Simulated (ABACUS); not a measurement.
**Electronic-structure run, with input and output: CuI (part 2 of 2)**

The same run, continued: CuI (F-43m, 2 atoms in the cell); Kohn-Sham DFT of a periodic cell, r2SCAN, SG15 ONCV 1.2 PBE, no spin polarisation (ABACUS 3.10.1); cutoff 1442.2 eV, fermi-dirac of 0.05 eV. The structure derives from an entry of the Crystallography Open Database. It belongs to a series of runs on one base structure; here: bands on the converged density.

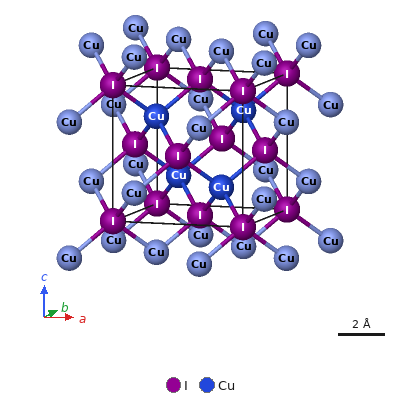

Fig. 1: The structure as given in the input (ball-and-stick view of the cell 4 times as large as that of the calculation, set on its symmetry axes, seen slightly off an axis; neighbours outside the cell are drawn fainter).

## What the program printed, continued
```
 charge density convergence is achieved
 final etot is -7663.6535088 eV
 EFERMI = 9.5816745038 eV

 STATE ENERGY(eV) AND OCCUPATIONS    NSPIN == 1
 1/26 kpoint (Cartesian) = 0.0000 0.0000 0.0000 (6879 pws)
       1       -106.131      0.0196078
       2       -62.4436      0.0196078
       3       -62.4436      0.0196078
       4       -62.4436      0.0196078
       5       -36.2654      0.0196078
       6       -36.2654      0.0196078
       7       -36.2654      0.0196078
       8       -36.2521      0.0196078
       9       -36.2521      0.0196078
      10       -5.88066      0.0196078
      11        5.00191      0.0196078
      12        5.00191      0.0196078
      13        5.00191      0.0196078
      14        6.95816      0.0196078
      15        6.95816      0.0196078
      16        8.73004      0.0196078
      17        8.73004      0.0196078
      18        8.73004      0.0196078
      19        10.3521    3.98470e-09
      20        14.4452    1.11696e-44
      21        14.4452    1.11696e-44
      22        14.4452    1.11696e-44
      23        17.7656    1.61281e-73
      24        19.3582    2.36930e-87
      25        19.3582    2.36930e-87
      26        20.4863        0.00000
      27        20.4863        0.00000
      28        20.4863        0.00000

 2/26 kpoint (Cartesian) = -0.016493 0.0000 0.0000 (6887 pws)
       1       -106.131      0.0196078
       2       -62.4436      0.0196078
       3       -62.4436      0.0196078
       4       -62.4436      0.0196078
       5       -36.2654      0.0196078
       6       -36.2654      0.0196078
       7       -36.2654      0.0196078
       8       -36.2521      0.0196078
       9       -36.2521      0.0196078
      10       -5.86515      0.0196078
      11        4.94669      0.0196078
      12        4.99888      0.0196078
      13        4.99888      0.0196078
      14        6.95320      0.0196078
      15        6.96025      0.0196078
      16        8.61343      0.0196078
      17        8.68074      0.0196078
      18        8.68074      0.0196078
      19        10.5537    7.07044e-11
      20        14.2938    2.30989e-43
      21        14.5381    1.74400e-45
      22        14.5381    1.74399e-45
      23        17.9827    2.09717e-75
      24        18.7866    2.18298e-82
      25        19.3865    1.34493e-87
      26        20.5673        0.00000
      27        20.5673        0.00000
      28        20.8957        0.00000

 3/26 kpoint (Cartesian) = -0.032987 0.0000 0.0000 (6927 pws)
       1       -106.131      0.0196078
       2       -62.4436      0.0196078
       3       -62.4436      0.0196078
       4       -62.4436      0.0196078
       5       -36.2655      0.0196078
       6       -36.2653      0.0196078
       7       -36.2653      0.0196078
       8       -36.2521      0.0196078
       9       -36.2521      0.0196078
      10       -5.81966      0.0196078
      11        4.78997      0.0196078
      12        4.99011      0.0196078
      13        4.99011      0.0196078
      14        6.93905      0.0196078
      15        6.96630      0.0196078
      16        8.37608      0.0196078
      17        8.54454      0.0196078
      18        8.54454      0.0196078
      19        11.0272    5.45874e-15
      20        13.9336    3.10422e-40
      21        14.8048    8.41818e-48
      22        14.8048    8.41817e-48
      23        17.8184    5.60804e-74
      24        18.6531    3.15790e-81
      25        19.4713    2.46753e-88
      26        20.8096        0.00000
      27        20.8096        0.00000
      28        21.3615        0.00000

 4/26 kpoint (Cartesian) = -0.049480 0.0000 0.0000 (6927 pws)
       1       -106.131      0.0196078
       2       -62.4436      0.0196078
       3       -62.4436      0.0196078
       4       -62.4436      0.0196078
       5       -36.2655      0.0196078
       6       -36.2652      0.0196078
       7       -36.2652      0.0196078
       8       -36.2522      0.0196078
       9       -36.2520      0.0196078
      10       -5.74743      0.0196078
      11        4.55596      0.0196078
      12        4.97653      0.0196078
      13        4.97653      0.0196078
      14        6.91793      0.0196078
      15        6.97574      0.0196078
      16        8.13536      0.0196078
      17        8.34959      0.0196078
      18        8.34959      0.0196078
      19        11.5969    6.14761e-20
      20        13.5055    1.62391e-36
      21        15.2167    2.22541e-51
      22        15.2167    2.22541e-51
      23        17.0417    3.12983e-67
      24        19.4592    3.13967e-88
      25        19.6120        0.00000
      26        21.2115        0.00000
      27        21.2115        0.00000
      28        21.7516        0.00000

 5/26 kpoint (Cartesian) = -0.065974 0.0000 0.0000 (6931 pws)
       1       -106.131      0.0196078
       2       -62.4436      0.0196078
       3       -62.4436      0.0196078
       4       -62.4436      0.0196078
       5       -36.2656      0.0196078
       6       -36.2651      0.0196078
       7       -36.2651      0.0196078
       8       -36.2522      0.0196078
       9       -36.2520      0.0196078
      10       -5.65383      0.0196078
      11        4.27695      0.0196078
      12        4.95954      0.0196078
      13        4.95954      0.0196078
      14        6.89347      0.0196078
      15        6.98763      0.0196078
      16        7.92105      0.0196078
      17        8.12754      0.0196078
      18        8.12754      0.0196078
      19        12.1295    1.45290e-24
      20        13.0886    6.79193e-33
      21        15.7417    6.13036e-56
      22        15.7417    6.13036e-56
      23        16.4904    1.92461e-62
      24        19.8071        0.00000
      25        20.4125        0.00000
      26        21.7691        0.00000
      27        21.7691        0.00000
      28        22.1787        0.00000

 6/26 kpoint (Cartesian) = -0.082467 0.0000 0.0000 (6971 pws)
       1       -106.131      0.0196078
       2       -62.4436      0.0196078
       3       -62.4436      0.0196078
       4       -62.4436      0.0196078
       5       -36.2657      0.0196078
       6       -36.2650      0.0196078
       7       -36.2650      0.0196078
       8       -36.2522      0.0196078
       9       -36.2519      0.0196078
      10       -5.54647      0.0196078
      11        3.98528      0.0196078
      12        4.94084      0.0196078
      13        4.94084      0.0196078
      14        6.87057      0.0196078
      15        7.00082      0.0196078
      16        7.72982      0.0196078
      17        7.90526      0.0196078
      18        7.90526      0.0196078
      19        12.4871    1.13921e-27
      20        12.7188    1.10532e-29
      21        16.3041    7.98986e-61
      22        16.3521    3.05405e-61
      23        16.3521    3.05405e-61
      24        20.0535        0.00000
      25        21.4264        0.00000
      26        22.4760        0.00000
      27        22.4760        0.00000
      28        22.7105        0.00000

[... levels at 20 further k points ...]

 --------------------------------------------
 !FINAL_ETOT_IS -7663.653508807930 eV
 --------------------------------------------

 Output bands in file: OUT.CuI/BANDS_1.dat
```

## Standard output
```
ABACUS
v3.10.1

               Atomic-orbital Based Ab-initio Computation at UStc

 dft_functional readin is: MGGA_X_R2SCAN+MGGA_C_R2SCAN
 dft_functional in pseudopot file is: PBE
 Please make sure this is what you need
 dft_functional readin is: MGGA_X_R2SCAN+MGGA_C_R2SCAN
 dft_functional in pseudopot file is: PBE
 Please make sure this is what you need

%%%%%%%%%%%%%%%%%%%%%%%%%%%%%%%%%%%%%%%%%%%%%%%%%%%%%%%%%%%%%%%%%%%%%%%%%%%%%%%%%%%%%%%%%%%%%%%%%%%%%%%%%
 Warning: the number of valence electrons in pseudopotential > 7 for I: [Kr] 4d10 5s2 5p5
 Warning: the number of valence electrons in pseudopotential > 11 for Cu: [Ar] 3d10 4s1
 Pseudopotentials with additional electrons can yield (more) accurate outcomes, but may be less efficient.
 If you're confident that your chosen pseudopotential is appropriate, you can safely ignore this warning.
%%%%%%%%%%%%%%%%%%%%%%%%%%%%%%%%%%%%%%%%%%%%%%%%%%%%%%%%%%%%%%%%%%%%%%%%%%%%%%%%%%%%%%%%%%%%%%%%%%%%%%%%%

 UNIFORM GRID DIM        : 54 * 54 * 54
 UNIFORM GRID DIM(BIG)   : 54 * 54 * 54
func,idMGGA_X_R2SCAN 497
func,idMGGA_C_R2SCAN 498
 ---------------------------------------------------------
 ---------------------------------------------------------
 SPIN    KPOINTS         PROCESSORS  THREADS
 1       102             4           4
 ---------------------------------------------------------
 Use plane wave basis
 ---------------------------------------------------------
 ELEMENT NATOM       XC
 I       1
 Cu      1
 ---------------------------------------------------------
 Initial plane wave basis and FFT box
 ---------------------------------------------------------
 -------------------------------------------
 NONSELF-CONSISTENT :
 -------------------------------------------
 START CHARGE      : file
 ITER       ETOT/eV          EDIFF/eV         DRHO         DKIN
 DA1     -7.66365351e+03   0.00000000e+00   0.0000e+00   0.0000e+00
```

This output came from the following input.

## Input
```
INPUT_PARAMETERS
suffix              CuI
calculation         nscf
basis_type          pw
pseudo_dir          ./
symmetry            -1
dft_functional      MGGA_X_R2SCAN+MGGA_C_R2SCAN
ecutwfc             106.0
pseudo_rcut         10
nspin               1
nbands              28
ks_solver           dav
smearing_method     fd
smearing_sigma      0.00367493
scf_thr             1e-08
scf_nmax            100
mixing_type         broyden
mixing_beta         0.7
mixing_tau          1
init_chg            file
pw_diag_thr         1e-07
out_band            1
kpar                4
```

## File STRU
```
ATOMIC_SPECIES
I 126.9045 I_ONCV_PBE-1.2.upf
Cu 63.5460 Cu_ONCV_PBE-1.2.upf

LATTICE_CONSTANT
1.8897261246

LATTICE_VECTORS
-3.0315000000 0.0000000000 3.0315000000
0.0000000000 3.0315000000 3.0315000000
-3.0315000000 3.0315000000 0.0000000000

ATOMIC_POSITIONS
Direct

I
0.0
1
0.0000000000 0.0000000000 0.0000000000 1 1 1

Cu
0.0
1
0.2500000000 0.2500000000 0.2500000000 1 1 1
```

## File KPT
```
K_POINTS
12
Line
0.00000000 0.00000000 0.00000000 10 // G
0.50000000 0.00000000 0.50000000 10 // X
0.50000000 0.25000000 0.75000000 10 // W
0.37500000 0.37500000 0.75000000 10 // K
0.00000000 0.00000000 0.00000000 10 // G
0.50000000 0.50000000 0.50000000 10 // L
0.62500000 0.25000000 0.62500000 10 // U
0.50000000 0.25000000 0.75000000 10 // W
0.50000000 0.50000000 0.50000000 10 // L
0.37500000 0.37500000 0.75000000 1 // K
0.62500000 0.25000000 0.62500000 10 // U
0.50000000 0.00000000 0.50000000 1 // X
```

Command:
```bash
OMP_NUM_THREADS=1 mpirun -np 4 abacus > log
```

## Summary

| quantity | value |
| --- | --- |
| outcome | converged |
| space group (tolerance 0.01 Å) | F-43m (216) |
| electrons treated | 36 |
| Fermi energy of the self-consistent step | 9.570 eV |
| gap on the band path | 1.62 eV |
| hardware | 4 threads of AMD EPYC (Zen 4), 16 GiB of memory available, shared host |
